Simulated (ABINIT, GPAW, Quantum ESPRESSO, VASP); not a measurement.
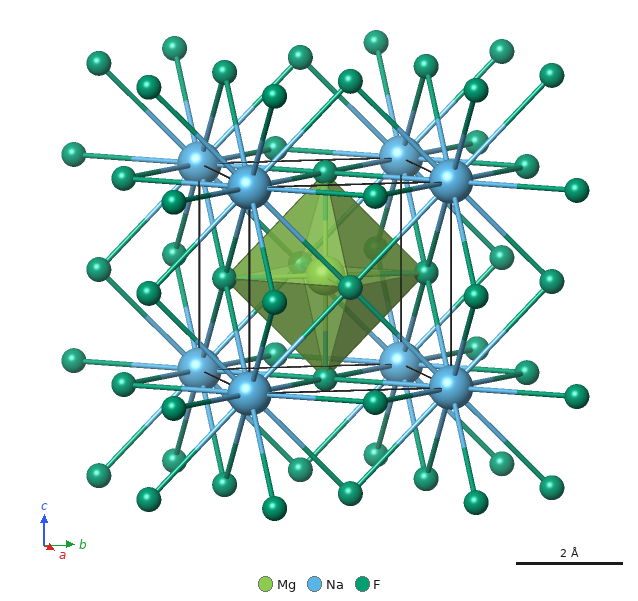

NaMgF₃, cubic perovskite, space group Pm-3m (No. 221), a = 3.951 Å, b = 3.951 Å, c = 3.951 Å, α = 90.00°, β = 90.00°, γ = 90.00°. Drawn in the polyhedral manner and seen slightly off an axis. The conventional unit cell is outlined; an atom on or near a face, edge or corner is repeated at each equivalent position. Some neighbours outside the box are added. The cell is a structure listed in the Materials Project. It needn't be the stable form of this composition.

One fixed geometry in four programs or potential sets. Alike in all runs: functional PBE; k mesh 7 × 7 × 7 on the run's cell of 5 atoms; occupations fermi-dirac, width 0.05 eV; no spin polarisation; no spin-orbit coupling.

```tsv
program	gap (eV)	pressure (GPa)
GPAW (PAW data 1.2.1)	?	?
VASP (PBE potentials, release 64 Mg, Na_pv, F)	5.95	-0.3
ABINIT (JTH PAW PBE v2.0)	5.96	0.4
Quantum ESPRESSO (SSSP 1.3 efficiency)	5.96	0.1
```

Estimate the row of GPAW (PAW data 1.2.1).

Answer. A gap of 5.97 eV and a pressure of -1.1 GPa. The other rows span 5.95 to 5.96 eV and -0.3 to 0.4 GPa.

Is this cell larger or smaller than the equilibrium cell of this functional?

Answer. The pressures reach from -1.1 to 0.4 GPa, across zero or close to it, so the programs don't settle the sign.

Gaps are the least found on the k-mesh; a mesh with odd divisions misses some points on the zone boundary, so where the band edges lie there the true gap is smaller. Plane-wave pressures hold the error of each finite cutoff.

Wall times with 5 atoms in the input: PBE single point in Quantum ESPRESSO, 24 s on one thread. Each time covers all that its run computed. The hosts were shared with other jobs. Quantum ESPRESSO was version 7.5.
